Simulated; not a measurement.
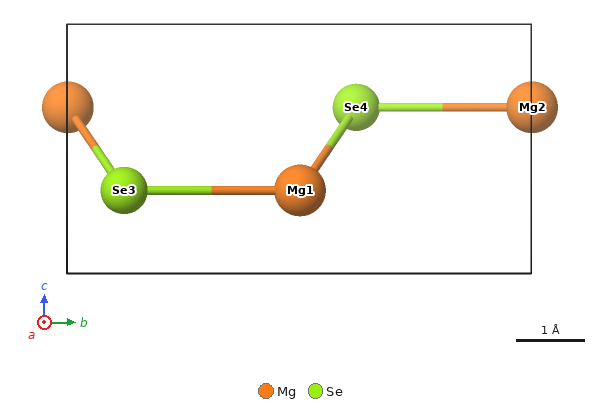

**Figure 1.** The structure (ball-and-stick view of the cell of the calculation, set on other vectors, along the a axis; atoms are numbered from 1 in the order of the input). Near neighbours in the crystal (not all of them lie inside the picture): Mg has 4 Se at 2.61 to 2.66 Å; Se has 4 Mg at 2.61 to 2.66 Å.

**What a change does: single-point calculation on MgSe**

System: MgSe (P2₁, 4 atoms in the cell).
Method of the first run: DFT PBE, scalar-relativistic, plane waves, PAW, no spin polarisation.

The structure derives from a Materials Project entry. Text and figures count atoms from 1; the logs count them from 0 in places.

**Input, the first run**
```yaml
crystal:
  lattice:
    - [4.2909372581, 0.0, 0.0]
    - [-2.145468629, 3.7160606716, 0.0]
    - [0.0, 0.0, 6.9217967473]
  atoms:
    - { symbol: Mg, position: [0.6159925822, 0.3333333333, 0.4981001325] }
    - { symbol: Mg, position: [0.3840074178, 0.6666666667, 0.9981001325] }
    - { symbol: Se, position: [0.7183630646, 0.3333333333, 0.8768998675] }
    - { symbol: Se, position: [0.2816369354, 0.6666666667, 0.3768998675] }
basis:
  ecutwfc: 520.0
kpoints:
  mp_grid: { grid: [6, 6, 4] }
hamiltonian:
  xc: pbe
scf:
  occupations: { method: gaussian, width: 0.05 }
output:
  forces: true
  stress: true
  eigenvalues: true
```

Launched with:
```bash
dft run input.yaml --threads 1 --pin off --max-ram 2048MiB --backend cpu --events-out ev --progress --plain --runs-dir out
```

Hardware: 1 thread of Arm Neoverse V1, 24 GiB of memory available, shared host.

**Output, shortened to warnings, some set-up lines, iterations and results (the first run)**
```
Basis set: ecut = 520 eV, 2923 PW (Γ), exchange–correlation on 64×64×108 points (8 copies of the dense FFT grid, shifted against one another)
Symmetry: 2 space group operations
k-points: 60 of 144 (time reversal used)
Initial density: superposition of atomic densities (neutral atoms: chi_scale 0, normalization atom), corrected by the library's trained network
[...]
SCF iter   1: F=—  HF=-14790.729723 eV  |F-HF|=—  |Δ(HF+E_count)|=         —  Δρ=7.38e-4  dr2=9.10e-4  ethr=1.77e-3  ⟨swp⟩=6.4  Hψ=8351  notcnv=0
SCF iter   2: F=—  HF=-14790.728894 eV  |F-HF|=—  |Δ(HF+E_count)|=   8.29e-4  Δρ=4.17e-4  dr2=3.03e-4  ethr=1.75e-6  ⟨swp⟩=2.0  Hψ=3838  notcnv=0
SCF iter   3: F=—  HF=-14790.728877 eV  |F-HF|=—  |Δ(HF+E_count)|=   1.64e-5  Δρ=1.79e-4  dr2=2.19e-5  ethr=5.83e-7  ⟨swp⟩=3.0  Hψ=3371  notcnv=0
SCF iter   4: F=—  HF=-14790.728822 eV  |F-HF|=—  |Δ(HF+E_count)|=   5.54e-5  Δρ=8.07e-5  dr2=5.22e-6  ethr=4.20e-8  ⟨swp⟩=2.0  Hψ=3379  notcnv=0
SCF iter   5: F=—  HF=-14790.728826 eV  |F-HF|=—  |Δ(HF+E_count)|=   4.28e-6  Δρ=2.61e-5  dr2=7.11e-7  ethr=1.00e-8  ⟨swp⟩=2.0  Hψ=2655  notcnv=0
SCF iter   6: F=-14790.728827 eV  HF=-14790.728827 eV  |F-HF|=2.01e-8  |Δ(HF+E_count)|=   6.92e-7  Δρ=6.32e-6  dr2=4.02e-8  ethr=1.92e-10  ⟨swp⟩=5.2  Hψ=9068  notcnv=0
SCF 1 converged in 6 iterations: F = -14790.728827 eV  dr2 = 4.02e-8
SCF converged after 6 iterations
Free energy (F): -14790.728827 eV
Harris-Foulkes:  -14790.728827 eV  (|F-HF|=2.01e-8)
Internal energy: -14790.728827 eV  (E = F + TS)
E sigma→0 (E₀):  -14790.728827 eV
Fermi energy:    5.040597 eV
--- Per-component energies (eV) ---
  E_band       = -1569.668913
  E_kinetic    = 389.377459
  E_local      = -8934.831490  (includes V_loc(G=0)·N_el)
  E_nonlocal   = -1002.074422
  E_hartree    = 3933.914326
  E_xc         = -267.090624
  E_vxc        = -272.028035  (∫ρ·V_xc dr)
  E_paw        = -4407.307268  (= ΣΔE_a)
  E_vpaw       = 382.043301  (= ΣTr[D̂ρ^β])
  E_aug_tail   = -0.000414  (compensation charges beyond the density's cutoff)
  E_ewald      = -4502.716393
  E_smearing   = -0.000000  (= −TS)
  E_closure    = -0.000000  (closes the sum)
  Σ components = -14790.728827   (vs F -14790.728827, Δ=0.00e0)
--- Forces (eV/Å), atoms counted from 1 ---
  atom   1  Mg     0.08723148    -0.02330189     0.08657113
  atom   2  Mg    -0.08723148     0.02330189     0.08657113
  atom   3  Se    -0.23415185    -0.01853037    -0.08661143
  atom   4  Se     0.23415185     0.01853037    -0.08661143
  max |Σ_I F_I| component: 8.06e-5 eV/Å
--- Stress (GPa, compression-positive) ---
       -1.426083       0.668574      -0.000000
        0.668574      -1.089588       0.000000
       -0.000000       0.000000      -1.463338
  P = ⅓ Tr σ = -1.3263 GPa (-13.263 kbar)
```

The input of the second run differs as follows (lines with − go, lines with + come):
```diff
-    - [4.2909372581, 0.0, 0.0]
-    - [-2.145468629, 3.7160606716, 0.0]
-    - [0.0, 0.0, 6.9217967473]
+    - [4.2556156482, 0.0, 0.0]
+    - [-2.1278078241, 3.6854712601, 0.0]
+    - [0.0, 0.0, 6.8648187517]
```

What does this change do to the results?

With the same functional and potentials, the second run lies 3.5 meV per atom lower. The gap on the mesh goes from 2.28 to 2.38 eV. The pressure goes from −1.33 to −0.29 GPa. The volume per atom goes from 27.59 to 26.92 Å³. The cell is scaled evenly with the atoms at fixed fractional positions, so −ΔP/Δ ln V estimates the bulk modulus midway between the two volumes: about 42 GPa. The number of SCF iterations is the same. The plane waves at Γ go from 2923 to 2875.

**Output, shortened to warnings, some set-up lines, iterations and results (the second run)**
```
Basis set: ecut = 520 eV, 2875 PW (Γ), exchange–correlation on 64×64×108 points (8 copies of the dense FFT grid, shifted against one another)
Symmetry: 2 space group operations
k-points: 60 of 144 (time reversal used)
Initial density: superposition of atomic densities (neutral atoms: chi_scale 0, normalization atom), corrected by the library's trained network
[...]
SCF iter   1: F=—  HF=-14790.743439 eV  |F-HF|=—  |Δ(HF+E_count)|=         —  Δρ=6.97e-4  dr2=7.71e-4  ethr=1.77e-3  ⟨swp⟩=6.5  Hψ=8459  notcnv=0
SCF iter   2: F=—  HF=-14790.742678 eV  |F-HF|=—  |Δ(HF+E_count)|=   7.60e-4  Δρ=3.94e-4  dr2=2.53e-4  ethr=1.48e-6  ⟨swp⟩=2.0  Hψ=3817  notcnv=0  defer=1
SCF iter   3: F=—  HF=-14790.742668 eV  |F-HF|=—  |Δ(HF+E_count)|=   1.01e-5  Δρ=1.65e-4  dr2=1.84e-5  ethr=4.87e-7  ⟨swp⟩=2.7  Hψ=3207  notcnv=0
SCF iter   4: F=—  HF=-14790.742627 eV  |F-HF|=—  |Δ(HF+E_count)|=   4.18e-5  Δρ=7.53e-5  dr2=4.40e-6  ethr=3.54e-8  ⟨swp⟩=2.0  Hψ=3336  notcnv=0
SCF iter   5: F=—  HF=-14790.742630 eV  |F-HF|=—  |Δ(HF+E_count)|=   3.77e-6  Δρ=2.37e-5  dr2=5.65e-7  ethr=8.47e-9  ⟨swp⟩=2.0  Hψ=2923  notcnv=0
SCF iter   6: F=-14790.742631 eV  HF=-14790.742631 eV  |F-HF|=1.73e-8  |Δ(HF+E_count)|=   5.04e-7  Δρ=5.75e-6  dr2=3.12e-8  ethr=1.92e-10  ⟨swp⟩=7.7  Hψ=8556  notcnv=0
SCF 1 converged in 6 iterations: F = -14790.742631 eV  dr2 = 3.12e-8
SCF converged after 6 iterations
Free energy (F): -14790.742631 eV
Harris-Foulkes:  -14790.742631 eV  (|F-HF|=1.73e-8)
Internal energy: -14790.742631 eV  (E = F + TS)
E sigma→0 (E₀):  -14790.742631 eV
Fermi energy:    5.317696 eV
--- Per-component energies (eV) ---
  E_band       = -1557.628473
  E_kinetic    = 390.359081
  E_local      = -8872.635906  (includes V_loc(G=0)·N_el)
  E_nonlocal   = -1002.219743
  E_hartree    = 3908.411406
  E_xc         = -267.593903
  E_vxc        = -272.698725  (∫ρ·V_xc dr)
  E_paw        = -4406.974211  (= ΣΔE_a)
  E_vpaw       = 382.730554  (= ΣTr[D̂ρ^β])
  E_aug_tail   = -0.000415  (compensation charges beyond the density's cutoff)
  E_ewald      = -4540.088939
  E_smearing   = -0.000000  (= −TS)
  E_closure    = -0.000000  (closes the sum)
  Σ components = -14790.742631   (vs F -14790.742631, Δ=0.00e0)
--- Forces (eV/Å), atoms counted from 1 ---
  atom   1  Mg     0.07668255    -0.02364861     0.09553791
  atom   2  Mg    -0.07668255     0.02364861     0.09553791
  atom   3  Se    -0.22551449    -0.01914786    -0.09558056
  atom   4  Se     0.22551449     0.01914786    -0.09558056
  max |Σ_I F_I| component: 8.53e-5 eV/Å
--- Stress (GPa, compression-positive) ---
       -0.349951       0.691772       0.000000
        0.691772      -0.016301       0.000000
        0.000000       0.000000      -0.496956
  P = ⅓ Tr σ = -0.2877 GPa (-2.877 kbar)
```

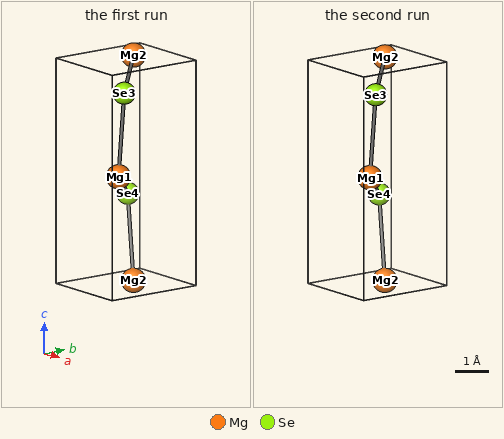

**Figure 2.** The two input geometries at one scale (ball-and-stick view of the cell of the calculation, seen slightly off an axis). The atoms keep their places relative to the cell (all moves are under 0.005 Å). The volume changes by −2.4 %, with a = b 4.291 → 4.256 Å (−0.8 %), c 6.922 → 6.865 Å (−0.8 %). Among the contacts that change: Mg1–Se3 2.659 → 2.637 Å, Mg1–Se4 2.619 → 2.598 Å.

**The two runs side by side**

```tsv
quantity	the first run	the second run
outcome	converged	converged
free energy per atom (eV)	−3697.6822	−3697.6857
gap on the mesh (eV)	2.28	2.38
pressure (GPa)	−1.33	−0.29
volume per atom (Å³)	27.59	26.92
largest force (eV/Å)	0.250	0.246
SCF iterations	6	6
irreducible k-points	60	60
plane waves at Γ	2923	2875
wall time (shared host)	22 s	21 s
```
